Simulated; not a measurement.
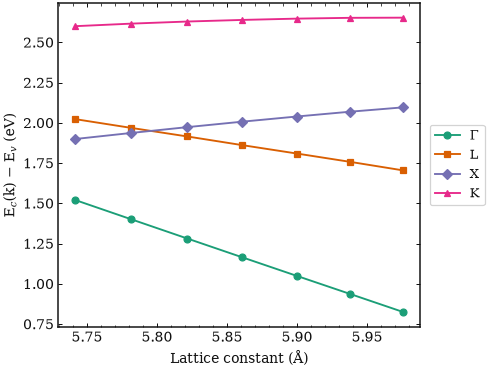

Lowest conduction level at each named k point, counted from the valence-band top at Γ.

System: zincblende InP, space group F-43m, 2 atoms in the primitive cell. The cell is scaled uniformly. Computed with an electronic-structure code: r2SCAN, all-electron LAPW, no spin polarisation, no spin-orbit coupling, 8×8×8 k mesh, Fermi-Dirac smearing of 0.05 eV.

### How does each level move from a = 5.741 Å to a = 5.976 Å?

Γ falls by 0.70 eV, L falls by 0.32 eV, X rises by 0.20 eV and K rises by 0.05 eV.

### Which of these conduction levels is lowest, and does that change?

The lowest is the one at Γ, over the whole range, so among these points the gap stays direct.

### What are the deformation potentials dE/d ln V?

Straight lines against ln V have slopes of −5.8 eV at Γ, −2.6 eV at L, +1.6 eV at X and +0.4 eV at K.

The values:
```csv
cell,Γ (eV),L (eV),X (eV),K (eV),pressure (GPa)
a = 5.741 Å,1.52,2.02,1.90,2.60,7.1
a = 5.782 Å,1.40,1.97,1.94,2.62,5.1
a = 5.822 Å,1.28,1.92,1.97,2.63,3.3
a = 5.861 Å,1.16,1.86,2.01,2.64,1.7
a = 5.900 Å,1.05,1.81,2.04,2.65,0.2
a = 5.938 Å,0.94,1.76,2.07,2.65,−1.0
a = 5.976 Å,0.82,1.70,2.10,2.65,−2.2
```

Spin-orbit coupling is left out, which matters for In. LDA, GGA and most meta-GGA functionals understate gaps.

Wall time of the runs with 2 atoms in the input: r2SCAN band structure, 16 s on one thread of Arm Neoverse V2; r2SCAN single point (6 runs), 26 to 30 s each on one thread of Intel Xeon at 2.5 GHz (Skylake/Cascade Lake). The times give a sense of scale, and aren't a controlled comparison. The hosts were shared, so the times are rough. The program was a development build.
